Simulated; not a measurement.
## Single-point calculation of Si4C4N (part 3 of 3)

Continued. System: Si4C4N (slab, 9 atoms in the cell). Method: DFT PBEsol, scalar-relativistic, plane waves, PAW, spin-polarised; cutoff 420 eV, 9×9×1 k-mesh, Gaussian smearing of 0.05 eV, collinear spins. The structure derives from an entry of the Crystallography Open Database. It belongs to a series of runs on one base structure; here: N lifted by +1.20 A from its best place.

Geometry of the input (Å; fractional positions):
```
3.0806  0.0000  0.0000
0.0000  3.0806  0.0000
0.0000  0.0000  26.6241
C  0.0000  0.5000  0.3193
Si 0.5000  0.5000  0.3602
C  0.5000  0.0000  0.4011
Si 0.0000  0.0000  0.4420
C  0.0000  0.5000  0.4831
Si 0.5000  0.5000  0.5238
C  0.5000  0.0000  0.5646
Si 0.0000  0.0000  0.6062
N  0.0000  0.5000  0.6808
```

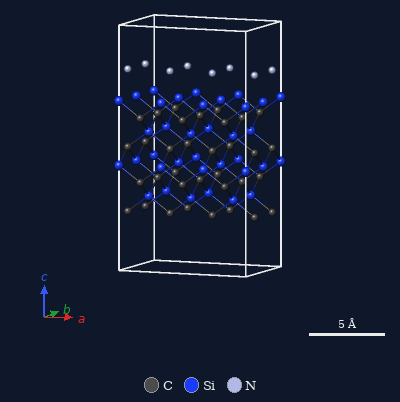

The structure (ball-and-stick view of the 3 × 2 repeat of the cell, with the vacuum cut short, seen slightly off an axis).

What the program printed, continued:
```
WARN: The output density's exchange-correlation potential varies sharply where the density is thin. Do not read a vacuum level from v_tot or v_xc, or from such a field of the output density. On a cell that repeats whose density bears no net charge and no dipole along the vacuum's axis use v_es (v_loc + v_h of the components); under efield.dipole_correction with no amplitude use v_es + v_field, which holds any external_charges[].barrier, or the levels of the report's work_function block, which leave it out; under a non-zero efield.amplitude the vacuum is tilted and has no level; on a cell that repeats and bears such a dipole with no correction it is tilted too, and efield.dipole_correction with no amplitude gives each side of its ramp a level where efield: is served; in a cell that repeats whose density bears a net charge (total_charge, or a fill off its count) it is curved and has none; of a slab under crystal.periodic whose density bears no net charge use v_es, which has a level on each side, short of where the two are joined; of another it falls or rises all the way out and has none; of a slab beside external_charges read slab_vacuum_level instead, which it has where they leave it neutral. The grid or the basis barely resolves most such structure, and the values can differ between equally converged runs; as a rule a tighter scf.convergence.dr2_threshold does not remove it. Where the density itself ripples (under the LDA too) a higher basis.ecutwfc lessens it. The files hold the spikes' plane waves up to the density's cutoff. Files: v_tot_of_output_density and the like, and their columns of v_z.tsv (output.write_potential); v_xc_of_output_density and the like, and their columns of v_comp_z.tsv (output.write_potential_components). Measured: with its Gaussian average of σ = 0.25 Å subtracted twice, the exchange-correlation potential is over 0.1 eV at 751 of the grid points where the equally averaged density (valence and model cores) is under 1e-3 e/Å³, and 0.570 eV at the most among them, at an averaged density of 9.0e-7 e/Å³. The input density's (outcome.potential() and, of a run that writes arrays, v_tot and v_xc) is over 0.1 eV, so measured, at 761 points of its own thin density, 0.569 eV at the most. See output.write_potential in the manual, Limitations
this state was not tested for a lower state beside it, because the mixer in use, unlike msr1, does not test its closes by its own steps (another_mixer; see scf.mixing.algorithm and scf.lower_state_search)
SCF converged after 35 iterations
an eigenvalue changed by more than its tolerance at an iteration that met the thresholds in force, so the SCF went on 2 times, its first undamped step at iteration 33: the last check found none over its tolerance
Magnetization: 1.9878 μB (19.4939 up, 17.5061 down)
Absolute magnetization: 2.5639 μB (∫|ρ↑−ρ↓|, with the PAW one-centre terms)
Spin contamination: 0.1189 ħ² per cell (⟨S²⟩ above its minimum at these occupations)
Per-site moments (μB) at R_I (Å): [(0.3926228430715065, 0.7781758736129973), (0.016080967842829953, 0.7781758736129973), (0.04671928570670903, 0.7781758742470704), (0.005398774496444914, 0.7781758742470704), (-0.0017304966628307681, 0.777230504850809), (-0.005334372166660417, 0.7768919168957182), (-0.03146862505963308, 0.7768919168957182), (-0.05744684170806268, 0.7828979361440352), (1.3141461863556745, 1.0363719485208742)]
Free energy (F): -3843.292646 eV
Harris-Foulkes:  -3843.292646 eV  (|F-HF|=1.76e-8)
Internal energy: -3843.290202 eV  (E = F + TS)
E sigma→0 (E₀):  -3843.291424 eV
Entropy (-TS):   -0.002443 eV (-0.271 meV/atom)
Fermi energy:    -0.670933 eV
Dipole field:    D = -0.008802 V/Å  (p = -0.012291 e·Å, saw-weighted, corrected)
Work function:   Φ+ = 6.9525 eV   Φ− = 6.7181 eV
Levels:          The Fermi level and band energies are counted from a zero that moves with the ramp; work functions are not
--- Per-component energies (eV) ---
  E_band       = -262.656597
  E_kinetic    = 639.186460
  E_local      = -21420.054355  (includes V_loc(G=0)·N_el)
  E_nonlocal   = 255.369148
  E_hartree    = 10406.109175
  E_xc         = -466.188171
  E_vxc        = -496.837802  (∫ρ·V_xc dr)
  E_paw        = -2496.368196  (= ΣΔE_a)
  E_vpaw       = -52.480537  (= ΣTr[D̂ρ^β])
  E_aug_tail   = 0.000122  (compensation charges beyond the density's cutoff)
  E_efield     = 0.000054  (sawtooth field / dipole correction)
  E_vefield    = -0.069200  (∫n·V_field dr)
  E_ewald      = 9238.416818
  E_core_change = 0.238743  (= ΣΔE_core)
  E_smearing   = -0.002443  (= −TS)
  E_closure    = 0.000000  (closes the sum)
  Σ components = -3843.292646   (vs F -3843.292646, Δ=0.00e0)
--- Forces (eV/Å), atoms counted from 1 ---
  atom   1  C      0.00000000     0.00000000     2.09417793
  atom   2  Si     0.00000000     0.00000000    -2.41417275
  atom   3  C      0.00000000     0.00000000     0.67153194
  atom   4  Si     0.00000000     0.00000000    -0.55438062
  atom   5  C      0.00000000     0.00000000     0.39068137
  atom   6  Si     0.00000000     0.00000000    -0.40174031
  atom   7  C      0.00000000     0.00000000     0.97153522
  atom   8  Si     0.00000000     0.00000000     3.42726613
  atom   9  N      0.00000000     0.00000000    -4.18492903
  max |Σ_I F_I| component: 3.01e-5 eV/Å
--- Stress (GPa, compression-positive) ---
       -0.026924       0.000000       0.000000
        0.000000      -3.669473       0.000000
        0.000000       0.000000      -7.110245
  P = ⅓ Tr σ = -3.6022 GPa (-36.022 kbar)
--- Band table (eV; the first three rows and the last of 50) ---
  k-point 0 ↑: bands = ["-16.9622", "-15.7978", "-14.4304", "-13.8846", "-11.7645", "-8.9101", "-6.4324", "-4.8492", "-4.8453", "-4.2118", "-3.9131", "-3.8597", "-2.9760", "-2.8086", "-2.6125", "-1.7400", "-1.4616", "-1.4031", "-1.3975", "0.0152", "0.5764", "0.8274", "1.6799", "2.8357", "3.2760", "4.5253", "4.7582", "4.7976", "5.4773"]
  k-point 1 ↑: bands = ["-16.8043", "-15.6500", "-14.3342", "-13.7950", "-11.7151", "-8.8188", "-6.7395", "-5.3733", "-5.1778", "-4.7366", "-3.8212", "-3.8025", "-3.5127", "-2.7596", "-2.7564", "-1.8202", "-1.6634", "-1.4417", "-1.3882", "0.2014", "0.5449", "0.9161", "2.0736", "3.4845", "3.7230", "4.2171", "4.9206", "5.4253", "5.6826"]
  k-point 2 ↑: bands = ["-16.3372", "-15.2193", "-14.0880", "-13.5441", "-11.6540", "-8.6470", "-7.9280", "-6.6458", "-5.9517", "-4.8054", "-4.4144", "-3.6546", "-3.5695", "-3.0659", "-2.6491", "-2.5579", "-1.7913", "-1.4319", "-1.3441", "-0.4429", "0.8587", "1.2464", "2.3167", "3.4998", "4.4322", "5.4395", "5.5193", "6.0407", "6.1056"]
  k-point 24 ↓: bands = ["-12.7746", "-12.3214", "-11.8261", "-11.0951", "-9.6775", "-9.4612", "-9.0097", "-8.5439", "-7.9940", "-6.7179", "-6.3118", "-5.6677", "-5.6169", "-5.1281", "-4.3290", "-3.1716", "-2.9100", "-1.3902", "-0.9434", "-0.4204", "0.0832", "0.8357", "1.4307", "2.5618", "3.3625", "3.9128", "4.8123", "5.1305", "5.2850"]
--- Löwdin populations: 9 sites ---
  site symbol       q [e]    m [muB]
     0      C      4.4282     0.7253
     1     Si      2.9978    -0.0188
     2      C      4.9416     0.0737
     3     Si      2.9653     0.0084
     4      C      4.9598    -0.0025
     5     Si      2.9509    -0.0114
     6      C      4.9302    -0.0365
     7     Si      3.2059    -0.2597
     8      N      5.2378     1.5050
  spilling = 0.010341 (of n_electrons = 37.000000)
```

File populations.tsv:
```
# site	symbol	l	j	q_up	q_dn
# orbitals = lowdin
# n_electrons = 37.000000
# spilling = 0.010341
0	C	0_2S	-	0.760224	0.661219
0	C	1_2P	-	1.816488	1.190226
1	Si	0_3S	-	0.454614	0.458727
1	Si	1_3P	-	1.034877	1.049556
2	C	0_2S	-	0.592868	0.584698
2	C	1_2P	-	1.914750	1.849267
3	Si	0_3S	-	0.457186	0.454785
3	Si	1_3P	-	1.029638	1.023646
4	C	0_2S	-	0.580680	0.581707
4	C	1_2P	-	1.898001	1.899440
5	Si	0_3S	-	0.452419	0.456864
5	Si	1_3P	-	1.017356	1.024305
6	C	0_2S	-	0.584868	0.590632
6	C	1_2P	-	1.861985	1.892693
7	Si	0_3S	-	0.542976	0.607522
7	Si	1_3P	-	0.930112	1.125314
8	N	0_2S	-	0.970520	0.966861
8	N	1_2P	-	2.400860	0.899513
```

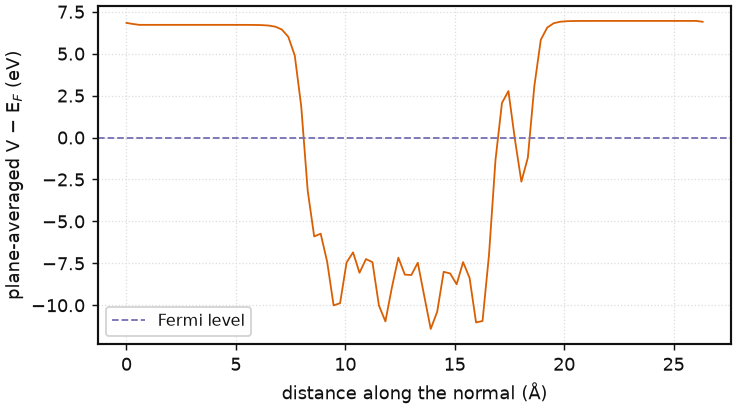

Plane average of the electrostatic potential energy of an electron across the cell, from the Fermi level. The vacuum level lies 6.95 eV above the Fermi level on the upper side and 6.72 eV on the lower.

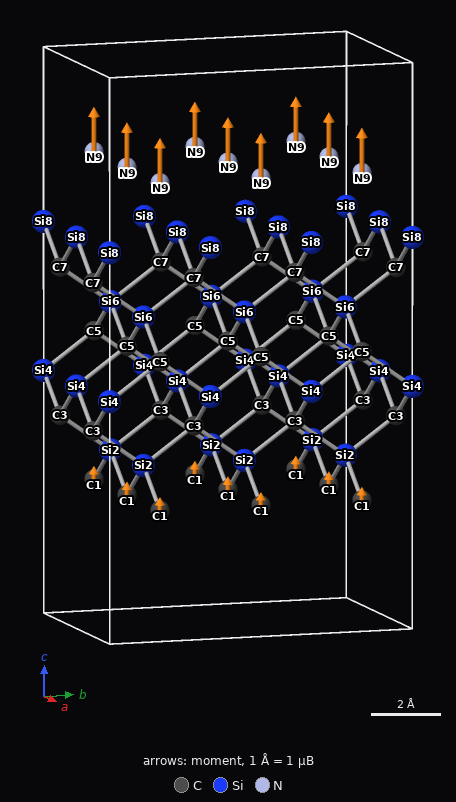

Magnetic moments of the sites as orange arrows (ball-and-stick view of the 2 × 3 repeat of the cell, with the vacuum cut short, seen slightly off an axis; atoms are numbered from 1 in the order of the input); small moments hardly show. The run is collinear, so the axis drawn is arbitrary. Site moments: N9 (1.31 μB); C1 (0.39 μB); Si8 (−0.06 μB). They are counted near the atoms and needn't add up to the moment of the cell.

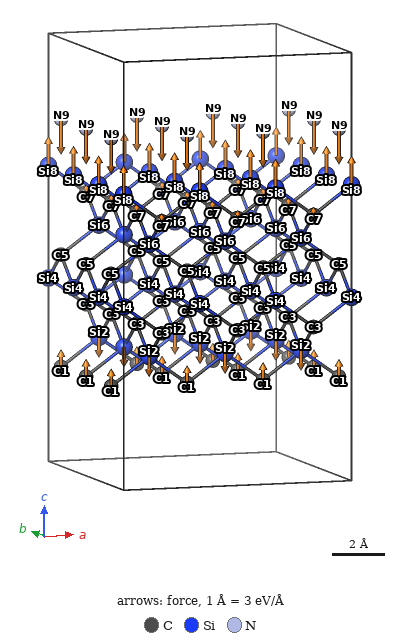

Forces on the atoms as orange arrows (ball-and-stick view of the 3 × 3 repeat of the cell, with the vacuum cut short, seen slightly off an axis; atoms are numbered from 1 in the order of the input). The largest act on N9 (4.18 eV/Å); Si8 (3.43 eV/Å); Si2 (2.41 eV/Å); C1 (2.09 eV/Å). The geometry is not a stationary point of this energy.

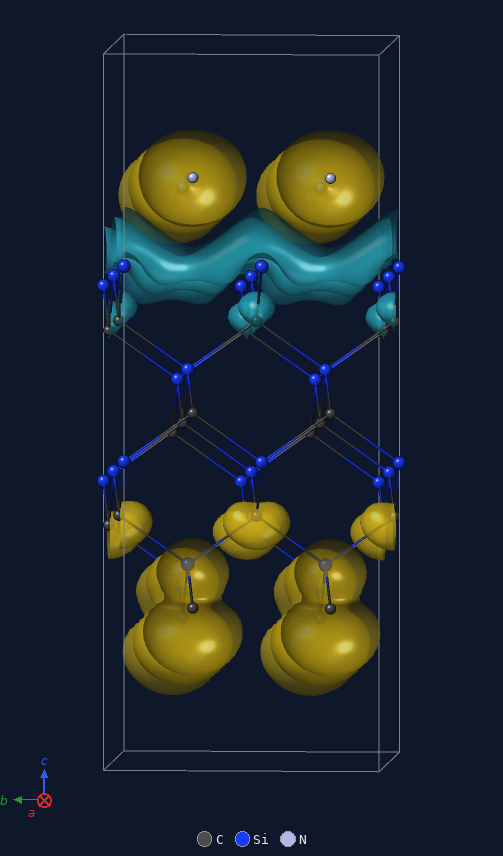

Isosurfaces of the spin density (up minus down) at +0.02 (yellow) and −0.02 e/Å³ (cyan), seen at an oblique angle. Sticks mark near contacts. The cell of the calculation (9 atoms) carries 2.0 μB net. The plotted fields are those of the smooth pseudo-waves, so they aren't physical inside the PAW spheres.

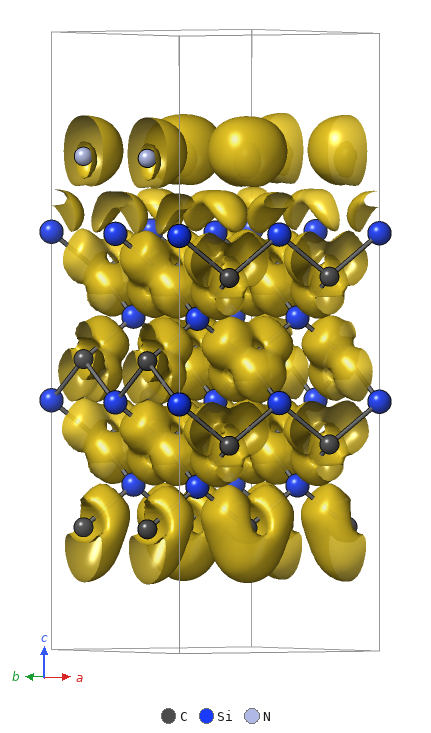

Isosurface of the ELF at 0.7 (yellow), seen at an oblique angle. Core shells and regions of very low density are left out. Sticks mark near contacts. Counts are for one cell; the picture repeats the cell along the surface. Profiles from the grid: Si–C (1.88 Å): the ELF peaks at about 0.95 between the atoms, which marks localised, shared-pair bonding.

The PBEsol single point behind this (9 atoms in its input) took 62 s (wall time) on 2 threads of Intel Xeon Platinum 8259CL (Skylake/Cascade Lake), with a peak memory of 0.7 GiB. The command was `dft run input.yaml --threads 2 --pin off --max-ram 5120MiB --backend cpu --events-out ev --progress --plain --runs-dir out`. The host was shared with other jobs. The program was a development build.
